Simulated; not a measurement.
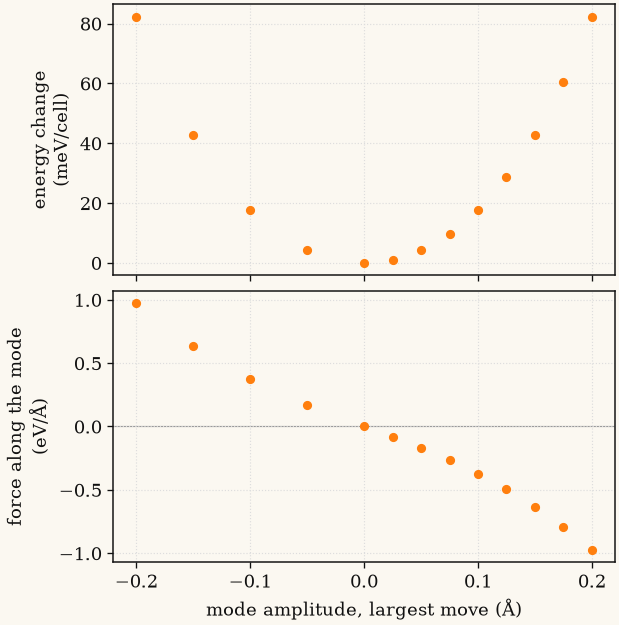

The figure shows the energy change and force along the mode against mode amplitude for SnO₂, space group P4_2/mnm (No. 136).

Cell as given: a = 4.760 Å, b = 4.760 Å, c = 3.201 Å, α = 90.00°, β = 90.00°, γ = 90.00°; 6 atoms.

Calculation: a normal mode of the cell frozen into a crystal at growing amplitude, by plane-wave density functional theory with PAW datasets, free energies less that of the undisturbed cell; scalar-relativistic. Level: r2SCAN, no spin polarisation.

```
       setting                   value
   wave cutoff                  500 eV
        k mesh                   6×6×8
   occupations                Gaussian
smearing width                 0.05 eV
       k shift  (0, 0, 0) (mesh steps)
         start                 relaxed
```

The points at mode amplitude −0.15, −0.05, 0.1 and 0.2 follow from computed ones by symmetry.

Give the values behind the plot as a table.

```tsv
mode amplitude, largest move (Å)	energy change (meV/cell)	force along the mode (eV/Å)
-0.200	82.3	0.97
-0.150	42.6	0.63
-0.100	17.8	0.37
-0.050	4.3	0.17
0.000	0.0	0.00
0.025	1.1	-0.08
0.050	4.3	-0.17
0.075	9.8	-0.27
0.100	17.8	-0.37
0.125	28.6	-0.49
0.150	42.6	-0.63
0.175	60.3	-0.79
0.200	82.3	-0.97
```

Timing: 9 of the runs behind this (r2SCAN single point; inputs of 6 atoms) took 7.9 to 12 s of wall time each (median 9.8 s), on 2 threads of Arm Neoverse V2 or Intel Xeon at 2.7 GHz. Launch command: `dft run input.yaml --threads 2 --pin off --max-ram 5120MiB --backend cpu --events-out ev --progress --plain --runs-dir out`. The hosts were shared, and the program was a development build.
